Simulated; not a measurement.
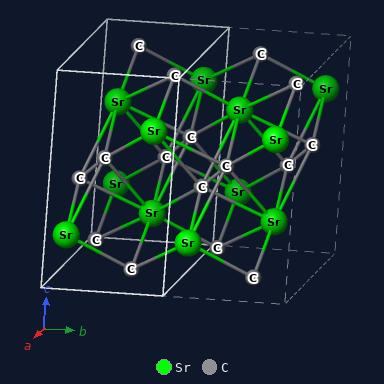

The figure gives a ball-and-stick picture of the atoms, viewed slightly off an axis. The conventional unit cell (solid box) is repeated to 1×2×1 cells.

SrC$_{2}$, space group C2/c (No. 15), a = 6.94 Å, b = 4.37 Å, c = 7.57 Å, α = 90.00°, β = 107.21°, γ = 90.00°.

Computational set-up: unnamed code, DFT PBEsol, scalar-relativistic, plane waves, PAW, a 420 eV plane-wave basis, k-points about 0.24 Å⁻¹ apart, Gaussian smearing of 0.02 eV, no spin polarisation.

### Predict the gap.

A semiconductor at this level, with a gap of 1.89 eV.

### Which way would the volume go on relaxing?

The computed pressure is 1.0 GPa (compressed: it would expand).

The cell started as a structure as deposited in the Crystallography Open Database. Earlier steps of the study, as a rule a relaxation of our own, may have changed the cell and positions, so they can lie some per cent off the listed ones. A calculation with the program used it as input.

Run time: the run behind this (12 atoms in its input, 3 SCF iterations) took 2.5 min on one thread of Arm Neoverse V1, with a peak memory of 0.62 GiB. The host was shared, and the program was a development build.
